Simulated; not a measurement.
## Run report: B25N23 (charge −2), geometry relaxation (part 2 of 2)

Continued. System: B25N23 (defect cell, 48 atoms in the cell, total charge −2). Method: DFT, PBE, plane waves, PAW, no spin polarisation; cutoff 420 eV, 1×1×1 k-mesh, Gaussian smearing of 0.01 eV. The structure derives from a Materials Project entry. Some settings of this run were made unusual or wrong on purpose.

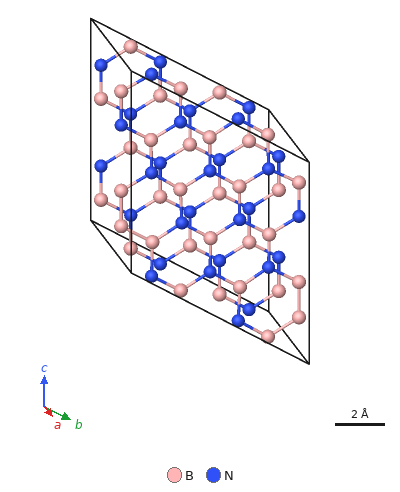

The geometry at step 4 of the log (ball-and-stick view of the cell of the calculation, seen slightly off an axis).

**Output, continued**
```
--- Forces (eV/Å), atoms counted from 1 ---
  atom   1  B      0.00000000    -0.00000000    -0.00000000
  atom   2  B      0.00092688    -0.00053513     0.00000000
  atom   3  B      0.00057055    -0.00012256     0.00000000
  atom   4  B      0.00017914     0.00055539     0.00000000
  atom   5  B      0.00000000     0.00107026     0.00000000
  atom   6  B     -0.00017914     0.00055539     0.00000000
  atom   7  B      0.00000000    -0.00000000     0.00000000
  atom   8  B     -0.00092688    -0.00053513     0.00000000
  atom   9  B      0.00000000    -0.00000000     0.00000000
  atom  10  B      0.00039141    -0.00043283    -0.00000000
  atom  11  B     -0.00039141    -0.00043283     0.00000000
  atom  12  B     -0.00057055    -0.00012256    -0.00000000
  atom  13  B      0.00391830    -0.00226223     0.00000000
  atom  14  B     -0.00369357     0.00213248     0.00000000
  atom  15  B      0.00347314     0.00252321    -0.00000000
  atom  16  B      0.00369357     0.00213248    -0.00000000
  atom  17  B      0.00392174     0.00174623     0.00000000
  atom  18  B      0.00000000     0.00452446     0.00000000
  atom  19  B     -0.00392174     0.00174623    -0.00000000
  atom  20  B      0.00044859    -0.00426944     0.00000000
  atom  21  B     -0.00347314     0.00252321     0.00000000
  atom  22  B     -0.00044859    -0.00426944     0.00000000
  atom  23  B     -0.00000000    -0.00426496     0.00000000
  atom  24  B     -0.00391830    -0.00226223     0.00000000
  atom  25  B     -0.00000000     0.00000000    -0.00000000
  atom  26  N     -0.00019134     0.00011047    -0.00000000
  atom  27  N      0.00073231     0.00222732     0.00000000
  atom  28  N      0.00229507    -0.00047946     0.00000000
  atom  29  N     -0.00000000    -0.00022094    -0.00000000
  atom  30  N     -0.00229507    -0.00047946    -0.00000000
  atom  31  N      0.00000000    -0.00000000     0.00000000
  atom  32  N      0.00019134     0.00011047    -0.00000000
  atom  33  N      0.00000000    -0.00000000    -0.00000000
  atom  34  N     -0.00156276    -0.00174785    -0.00000000
  atom  35  N      0.00156276    -0.00174785    -0.00000000
  atom  36  N     -0.00073231     0.00222732     0.00000000
  atom  37  N      0.00030370    -0.00017534    -0.00000000
  atom  38  N     -0.00088846     0.00051295     0.00000000
  atom  39  N     -0.00088008     0.00058571    -0.00000000
  atom  40  N      0.00088846     0.00051295    -0.00000000
  atom  41  N      0.00006720    -0.00105503     0.00000000
  atom  42  N      0.00000000     0.00035068     0.00000000
  atom  43  N     -0.00006720    -0.00105503     0.00000000
  atom  44  N      0.00094728     0.00046932    -0.00000000
  atom  45  N      0.00088008     0.00058571    -0.00000000
  atom  46  N     -0.00094728     0.00046932     0.00000000
  atom  47  N     -0.00000000    -0.00102591     0.00000000
  atom  48  N     -0.00030370    -0.00017534     0.00000000
  max |Σ_I F_I| component: 2.60e-18 eV/Å
--- Band table (eV) ---
  k-point 0: bands = ["-15.8277", "-14.3842", "-14.3585", "-14.3508", "-14.3508", "-14.3002", "-14.3002", "-14.2390", "-13.2206", "-12.9872", "-12.9872", "-12.7582", "-12.7582", "-12.7562", "-12.5109", "-12.5109", "-12.1772", "-12.1772", "-11.8727", "-11.1580", "-11.1580", "-11.0433", "-10.6176", "-7.0837", "-7.0837", "-7.0809", "-6.0877", "-6.0877", "-5.5936", "-5.4521", "-5.4521", "-5.4015", "-5.3519", "-4.3032", "-4.3032", "-3.7349", "-3.7318", "-3.7318", "-3.7177", "-3.7177", "-3.7114", "-3.5491", "-3.5363", "-3.5363", "-3.4455", "-2.3512", "-2.3442", "-2.3442", "-2.2773", "-2.2341", "-2.2341", "-2.1392", "-2.1344", "-2.1344", "-2.1155", "-2.1032", "-2.1032", "-1.9946", "-1.6756", "-1.6756", "-1.4911", "-1.4339", "-1.4339", "-1.3476", "-1.3476", "-1.2321", "-1.0546", "-1.0546", "-0.9613", "-0.3581", "-0.3209", "-0.2560", "-0.2560", "-0.2229", "-0.1065", "-0.1065", "0.3107", "0.3107", "0.4480", "0.4480", "0.9184", "0.9184", "0.9184", "0.9348", "1.2028", "1.4417", "1.4417", "1.8409", "1.8409", "2.3984", "2.3984", "2.6248", "3.2917", "4.9223", "4.9223", "6.1592", "6.4364", "6.4431", "6.5692", "6.5692", "6.6484", "6.7202", "7.7112", "7.7112", "8.1009", "8.5235", "8.5235", "9.0514", "9.1465", "9.1465", "9.4281", "9.4281", "9.7126", "9.7669", "9.8186", "9.8186", "9.9124", "9.9206", "9.9206", "10.3203", "11.2263", "11.2263", "11.2370", "11.4075", "11.4229", "11.4229", "11.5413", "11.5413", "12.5185", "13.0133", "13.0133", "13.2354", "13.2830", "13.2830", "13.6080", "13.7177", "13.7177", "14.0173", "14.0347", "14.0347", "14.0768", "14.0768", "14.0929", "14.1348"]
--- Relaxed structure (4 steps of the walk, 4 accepted, 0 SCFs on fresh bases) ---
  F+E_penalty+E_count = -12770.36615473 eV   max|allowed force component| = 4.524e-3 eV/Å
  atoms:
    - { symbol: B, position: [0.24999999999999997, 5.132481722352056e-21, 0.1666666666666667] }
    - { symbol: B, position: [0.24999999999999997, 0.5005721851571885, 0.1666666666666668] }
    - { symbol: B, position: [0.24999999999999997, 0.33288193763171553, 0.33266903604169923] }
    - { symbol: B, position: [0.24999999999999997, 0.1660023693750325, 0.4995486042983822] }
    - { symbol: B, position: [0.24999999999999997, 6.001291996572501e-20, 0.6672388518238553] }
    - { symbol: B, position: [0.24999999999999997, 0.8339976306249673, 0.33354623492334967] }
    - { symbol: B, position: [0.24999999999999997, 0.6666666666666666, 0.5000000000000001] }
    - { symbol: B, position: [0.24999999999999997, 0.4994278148428114, 0.6660944815094781] }
    - { symbol: B, position: [0.24999999999999997, 0.33333333333333337, 0.8333333333333334] }
    - { symbol: B, position: [0.24999999999999997, 0.16687956825668293, 0.0006642972916341278] }
    - { symbol: B, position: [0.24999999999999997, 0.833120431743317, 0.8337847290349512] }
    - { symbol: B, position: [0.24999999999999997, 0.6671180623682844, -0.00021290159001619013] }
    - { symbol: B, position: [0.7499999999999999, 0.1751158202721454, 0.1666666666666667] }
    - { symbol: B, position: [0.7499999999999999, 0.6676565691199837, 0.16666666666666677] }
    - { symbol: B, position: [0.7499999999999999, 0.5026482963643841, 0.3341729190434486] }
    - { symbol: B, position: [0.7499999999999999, 0.33234343088001633, 0.499010097546683] }
    - { symbol: B, position: [0.7499999999999999, 0.16750625237678193, 0.6693149630310508] }
    - { symbol: B, position: [0.7499999999999999, -3.201159813271418e-19, 0.341782486938812] }
    - { symbol: B, position: [0.7499999999999999, 0.8324937476232178, 0.5018087106542688] }
    - { symbol: B, position: [0.7499999999999999, 0.6648579560123977, 0.6640183703022826] }
    - { symbol: B, position: [0.7499999999999999, 0.4973517036356158, 0.8315246226790646] }
    - { symbol: B, position: [0.7499999999999999, 0.33514204398760206, -0.0008395857101152759] }
    - { symbol: B, position: [0.7499999999999999, -6.37856362135136e-20, 0.8343232357866502] }
    - { symbol: B, position: [0.7499999999999999, 0.8248841797278544, 0.9915508463945214] }
    - { symbol: B, position: [0.7499999999999999, 5.132481722352056e-21, 0.1666666666666667] }
    - { symbol: N, position: [0.7499999999999999, 0.5003517861479619, 0.16666666666666674] }
    - { symbol: N, position: [0.7499999999999999, 0.34152743314538203, 0.33732447791902] }
    - { symbol: N, position: [0.7499999999999999, 0.1706578112523533, 0.5081940998120488] }
    - { symbol: N, position: [0.7499999999999999, -2.204449087514241e-19, 0.6670184528146287] }
    - { symbol: N, position: [0.7499999999999999, 0.8293421887476468, 0.3375362885596956] }
    - { symbol: N, position: [0.7499999999999999, 0.6666666666666666, 0.5000000000000001] }
    - { symbol: N, position: [0.7499999999999999, 0.49964821385203806, 0.6663148805187048] }
    - { symbol: N, position: [0.7499999999999999, 0.33333333333333337, 0.8333333333333334] }
    - { symbol: N, position: [0.7499999999999999, 0.17086962189302884, -0.003991144585686571] }
    - { symbol: N, position: [0.7499999999999999, 0.8291303781069711, 0.8251392335212845] }
    - { symbol: N, position: [0.7499999999999999, 0.6584725668546179, -0.004202955226361993] }
    - { symbol: N, position: [0.24999999999999997, 0.16746358839248826, 0.16666666666666669] }
    - { symbol: N, position: [0.24999999999999997, 0.6667505589618038, 0.16666666666666677] }
    - { symbol: N, position: [0.24999999999999997, 0.5002218728291887, 0.33328318523317607] }
    - { symbol: N, position: [0.24999999999999997, 0.33324944103819637, 0.499916107704863] }
    - { symbol: N, position: [0.24999999999999997, 0.16661651856650941, 0.6668885394958555] }
    - { symbol: N, position: [0.24999999999999997, 8.488283593336148e-20, 0.3341302550591549] }
    - { symbol: N, position: [0.24999999999999997, 0.8333834814334904, 0.5002720209293461] }
    - { symbol: N, position: [0.24999999999999997, 0.6663946457373205, 0.6664447938374778] }
    - { symbol: N, position: [0.24999999999999997, 0.4997781271708111, 0.8330613124039873] }
    - { symbol: N, position: [0.24999999999999997, 0.33360535426267945, 5.014810015729898e-5] }
    - { symbol: N, position: [0.24999999999999997, 1.1641180947922985e-20, 0.8334172256284703] }
    - { symbol: N, position: [0.24999999999999997, 0.8325364116075117, 0.9992030782741783] }
```

**Trajectory as extended XYZ (Å, eV, eV/Å), 2 of the 4 frames kept, from step=1 to step=4**
```
48
Lattice="0.0000 0.0000 8.3432 7.5365 -4.3512 0.0000 0.0000 8.7025 0.0000" Properties=species:S:1:pos:R:3:forces:R:3 step=1 energy=-12770.27952
B     0.0000    1.4504    2.0858    0.0000   0.0000   0.0000
B     3.7690   -0.7256    2.0858    0.0789  -0.0455   0.0000
B     2.5100    1.4498    2.0858   -0.2027  -0.1095   0.0000
B     1.2544    3.6245    2.0858   -0.1961  -0.1208   0.0000
B     0.0000    5.8025    2.0858    0.0000   0.0911   0.0000
B     6.2821   -0.7268    2.0858    0.1961  -0.1208   0.0000
B     5.0244    1.4504    2.0858    0.0000   0.0000   0.0000
B     3.7676    3.6256    2.0858   -0.0789  -0.0455   0.0000
B     2.5122    5.8016    2.0858    0.0000   0.0000   0.0000
B     1.2556   -0.7230    2.0858   -0.0066   0.2303   0.0000
B     6.2810    3.6282    2.0858    0.0066   0.2303   0.0000
B     5.0266   -2.9015    2.0858    0.2027  -0.1095   0.0000
B     1.3419    0.6757    6.2574   -1.1201   0.6467   0.0000
B     5.0359   -1.4571    6.2574    0.4021  -0.2322   0.0000
B     3.7965    0.7147    6.2574   -0.2215   0.0157   0.0000
B     2.5007    2.8942    6.2574   -0.4021  -0.2322   0.0000
B     1.2611    5.1061    6.2574   -0.0972  -0.1997   0.0000
B     0.0000    2.9999    6.2574    0.0000  -1.2934   0.0000
B     6.2755    0.7549    6.2574    0.0972  -0.1997   0.0000
B     5.0011    2.8816    6.2574    0.1243   0.1840   0.0000
B     3.7400    5.0659    6.2574    0.2215   0.0157   0.0000
B     2.5354   -1.4696    6.2574   -0.1243   0.1840   0.0000
B     0.0000    7.2653    6.2574    0.0000   0.4644   0.0000
B     6.1946    5.0269    6.2574    1.1201   0.6467   0.0000
B     0.0000    1.4504    6.2574    0.0000   0.0000   0.0000
N     3.7850   -0.7348    6.2574   -0.3064   0.1769   0.0000
N     2.5723    1.4369    6.2574    0.5915   0.4355   0.0000
N     1.2745    3.6848    6.2574    0.6730   0.2945   0.0000
N     0.0000    5.8209    6.2574    0.0000  -0.3538   0.0000
N     6.2621   -0.6664    6.2574   -0.6730   0.2945   0.0000
N     5.0244    1.4504    6.2574    0.0000   0.0000   0.0000
N     3.7516    3.6164    6.2574    0.3064   0.1769   0.0000
N     2.5122    5.8016    6.2574    0.0000   0.0000   0.0000
N     1.2978   -0.7705    6.2574   -0.0814  -0.7300   0.0000
N     6.2387    3.5807    6.2574    0.0814  -0.7300   0.0000
N     4.9642   -2.9143    6.2574   -0.5915   0.4355   0.0000
N     1.2564    0.7250    2.0858    0.3601  -0.2079   0.0000
N     5.0245   -1.4505    2.0858   -0.1435   0.0829   0.0000
N     3.7683    0.7251    2.0858    0.0534  -0.0055   0.0000
N     2.5120    2.9007    2.0858    0.1435   0.0829   0.0000
N     1.2560    5.0765    2.0858    0.0219   0.0490   0.0000
N     0.0000    2.9011    2.0858    0.0000   0.4158   0.0000
N     6.2805    0.7253    2.0858   -0.0219   0.0490   0.0000
N     5.0243    2.9008    2.0858   -0.0315  -0.0435   0.0000
N     3.7682    5.0763    2.0858   -0.0534  -0.0055   0.0000
N     2.5123   -1.4504    2.0858    0.0315  -0.0435   0.0000
N     0.0000    7.2522    2.0858    0.0000  -0.1657   0.0000
N     6.2802    5.0763    2.0858   -0.3601  -0.2079   0.0000
48
Lattice="0.0000 0.0000 8.3432 7.5365 -4.3512 0.0000 0.0000 8.7025 0.0000" Properties=species:S:1:pos:R:3:forces:R:3 step=4 energy=-12770.36615
B     0.0000    1.4504    2.0858    0.0000   0.0000   0.0000
B     3.7726   -0.7277    2.0858    0.0009  -0.0005   0.0000
B     2.5088    1.4466    2.0858    0.0006  -0.0001   0.0000
B     1.2511    3.6250    2.0858    0.0002   0.0006   0.0000
B     0.0000    5.8066    2.0858    0.0000   0.0011   0.0000
B     6.2855   -0.7262    2.0858   -0.0002   0.0006   0.0000
B     5.0244    1.4504    2.0858    0.0000   0.0000   0.0000
B     3.7640    3.6235    2.0858   -0.0009  -0.0005   0.0000
B     2.5122    5.8016    2.0858    0.0000   0.0000   0.0000
B     1.2577   -0.7204    2.0858    0.0004  -0.0004   0.0000
B     6.2788    3.6309    2.0858   -0.0004  -0.0004   0.0000
B     5.0278   -2.9046    2.0858   -0.0006  -0.0001   0.0000
B     1.3198    0.6884    6.2574    0.0039  -0.0023   0.0000
B     5.0318   -1.4547    6.2574   -0.0037   0.0021   0.0000
B     3.7882    0.7210    6.2574    0.0035   0.0025   0.0000
B     2.5047    2.8965    6.2574    0.0037   0.0021   0.0000
B     1.2624    5.0958    6.2574    0.0039   0.0017   0.0000
B     0.0000    2.9743    6.2574    0.0000   0.0045   0.0000
B     6.2741    0.7446    6.2574   -0.0039   0.0017   0.0000
B     5.0107    2.8856    6.2574    0.0004  -0.0043   0.0000
B     3.7483    5.0722    6.2574   -0.0035   0.0025   0.0000
B     2.5258   -1.4656    6.2574   -0.0004  -0.0043   0.0000
B     0.0000    7.2607    6.2574    0.0000  -0.0043   0.0000
B     6.2168    5.0397    6.2574   -0.0039  -0.0023   0.0000
B     0.0000    1.4504    6.2574    0.0000   0.0000   0.0000
N     3.7709   -0.7267    6.2574   -0.0002   0.0001   0.0000
N     2.5739    1.4495    6.2574    0.0007   0.0022   0.0000
N     1.2862    3.6800    6.2574    0.0023  -0.0005   0.0000
N     0.0000    5.8047    6.2574    0.0000  -0.0002   0.0000
N     6.2504   -0.6713    6.2574   -0.0023  -0.0005   0.0000
N     5.0244    1.4504    6.2574    0.0000   0.0000   0.0000
N     3.7656    3.6245    6.2574    0.0002   0.0001   0.0000
N     2.5122    5.8016    6.2574    0.0000   0.0000   0.0000
N     1.2878   -0.7782    6.2574   -0.0016  -0.0017   0.0000
N     6.2488    3.5730    6.2574    0.0016  -0.0017   0.0000
N     4.9626   -2.9017    6.2574   -0.0007   0.0022   0.0000
N     1.2621    0.7217    2.0858    0.0003  -0.0002   0.0000
N     5.0250   -1.4508    2.0858   -0.0009   0.0005   0.0000
N     3.7699    0.7238    2.0858   -0.0009   0.0006   0.0000
N     2.5115    2.9005    2.0858    0.0009   0.0005   0.0000
N     1.2557    5.0786    2.0858    0.0001  -0.0011   0.0000
N     0.0000    2.9078    2.0858    0.0000   0.0004   0.0000
N     6.2808    0.7274    2.0858   -0.0001  -0.0011   0.0000
N     5.0223    2.9001    2.0858    0.0009   0.0005   0.0000
N     3.7666    5.0750    2.0858    0.0009   0.0006   0.0000
N     2.5142   -1.4512    2.0858   -0.0009   0.0005   0.0000
N     0.0000    7.2528    2.0858    0.0000  -0.0010   0.0000
N     6.2744    5.0730    2.0858   -0.0003  -0.0002   0.0000
```
